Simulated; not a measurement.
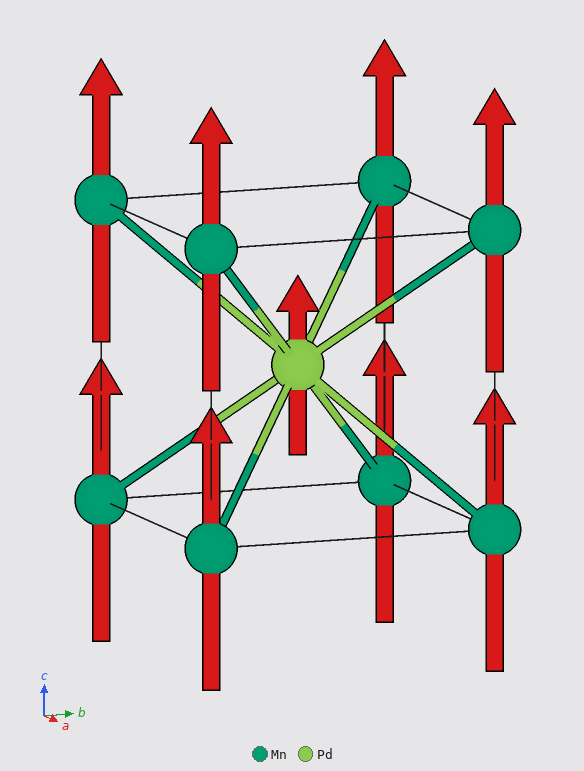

We look at a ball-and-stick model of the crystal slightly off an axis. The edges of the simulation cell are marked. Arrows are the site magnetic moments above 0.25 μB; longer means larger, and red and blue are up and down (without spin-orbit coupling the axis itself is arbitrary).

This is the state reached for MnPd. Setup: unnamed code, DFT PBE, scalar-relativistic, plane waves, PAW; a kinetic-energy cutoff of 420 eV, the zone sampled with 14×14×14 points, Gaussian smearing of 0.1 eV, collinear spins.

**What order do the moments form, and how large are they?**

Ferromagnetic (within this cell). Site moments: 1 Mn +4.0 μB and 1 Pd +0.4 μB. The net spin moment of the whole cell is 4.5 μB.

The structure comes from a structure listed in the Materials Project. Earlier steps of the study may have refined or changed the cell and positions. An electronic-structure calculation with the program was run on it.

Timing: a run of the PBE single point behind this (2 atoms in its input) needed 18 s of wall time on one thread (processor not recorded). The program was a development build.
